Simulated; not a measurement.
LiTaO3 (space group R3c, No. 161): the end point of a relaxation with DFT PBE, scalar-relativistic, plane waves, PAW.

```cif
data_structure
_symmetry_space_group_name_H-M 'R3c:H'
_symmetry_Int_Tables_number 161
_cell_length_a 5.1908
_cell_length_b 5.1908
_cell_length_c 13.9214
_cell_angle_alpha 90.000
_cell_angle_beta 90.000
_cell_angle_gamma 120.000
_cell_volume 324.85
loop_
_atom_site_label
_atom_site_type_symbol
_atom_site_symmetry_multiplicity
_atom_site_Wyckoff_symbol
_atom_site_fract_x
_atom_site_fract_y
_atom_site_fract_z
_atom_site_occupancy
Li1 Li 6 a 0.66667 0.33333 0.05158 1
Ta1 Ta 6 a 0.00000 0.00000 0.00024 1
O1 O 18 b 0.67594 0.95986 0.09777 1
```

Bonds are taken as O–Ta below 2.4 Å; Li is left out of the net, as the electropositive filling of the structure; no other contact counts. Atoms with one bond or none are removed and atoms with two bonds are replaced by edges, until no such atom is left.

What net does this leave?

The result is a uninodal 6-connected, three-periodic net: Ta is a 6-connected node. O becomes part of the edges. It is the pcu net, known from NaCl, ReO3 and the B-X framework of perovskite. It is a single net, without interpenetration.

| node | links | point symbol | coordination sequence |
| --- | --- | --- | --- |
| Ta | 6 | 4¹²·6³ | 6 18 38 66 102 146 |

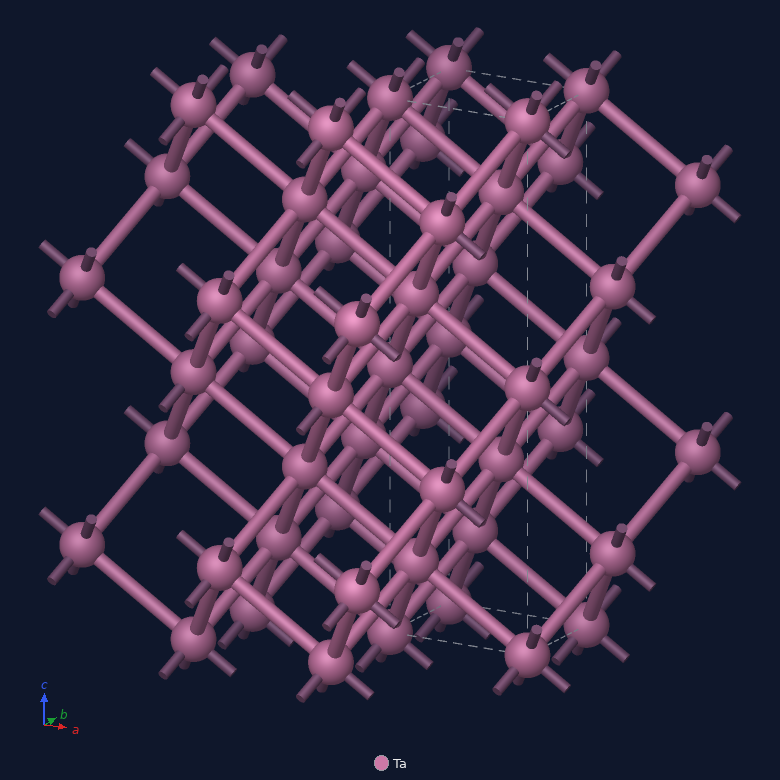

Nodes are coloured by topological kind. Short stubs are edges that leave the cut-out.

The PBE cell relaxation behind this (10 atoms in its input) took 2.4 min of wall time on one thread of Intel Xeon at 2.5 GHz (Skylake/Cascade Lake), with a peak memory of 0.45 GiB. Command: `dft run input.yaml --threads 1 --pin off --max-ram 2560MiB --backend cpu --events-out ev --progress --plain --runs-dir out`. The host was shared, so the time is rough. The program was a development build.
